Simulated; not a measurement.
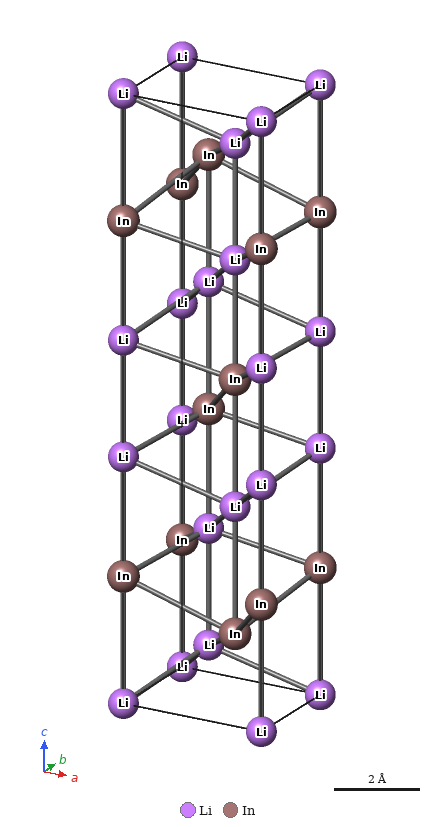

Ball-and-stick representation of a periodic structure, projected slightly off an axis. Lines trace the edges of the conventional unit cell.

Li$_{3}$In$_{2}$, space group R-3m (No. 166), a = 4.769 Å, b = 4.769 Å, c = 14.662 Å, α = 90.00°, β = 90.00°, γ = 120.00°. Origin of the cell: a structure as deposited in the Crystallography Open Database. Earlier steps of the study may have refined or changed the cell and positions. It was the input of a calculation with the program.

This one geometry was computed with an electronic-structure code (DFT, plane waves, PAW) at four levels of theory: LDA, PBE, r2SCAN and PBE with spin-orbit coupling.

### Which level gives the highest pressure at this volume, and what does that say about its equilibrium volume?

Highest: PBE (0.0 GPa) and PBE with spin-orbit coupling (-0.1 GPa), which points to the largest equilibrium volume. Lowest, with the smallest volume: LDA (-3.2 GPa). Levels within 0.5 GPa of each other can't be told apart.

### How does the band gap change with the level of theory?

All levels give a metal.

### Collect the results in a table.

| level | cutoff (eV) | k-mesh of the run's cell | gap (eV) | pressure (GPa) |
| --- | --- | --- | --- | --- |
| LDA | 420 | 9×9×9 | metal | -3.2 |
| PBE | 420 | 9×9×9 | metal | 0.0 |
| r2SCAN | 500 | 9×9×9 | metal | -0.7 |
| PBE with spin-orbit coupling | 420 | 9×9×9 | metal | -0.1 |

Gaps are taken on the k-mesh, the band path or extra points of each run.

Wall times with 5 atoms in the input: PBE single point, 2.4 min; LDA single point, 2.6 min; PBE single point with spin-orbit coupling, 3.1 min; r2SCAN single point, 3.5 min. They ran on one thread of Intel Xeon Platinum 8175M (Skylake/Cascade Lake). Launch command: `dft run input.yaml --threads 1 --pin off --max-ram 2560MiB --backend cpu --events-out ev --progress --plain --runs-dir out`. This isn't a like-for-like benchmark. The hosts were shared with other jobs. The program was a development build.
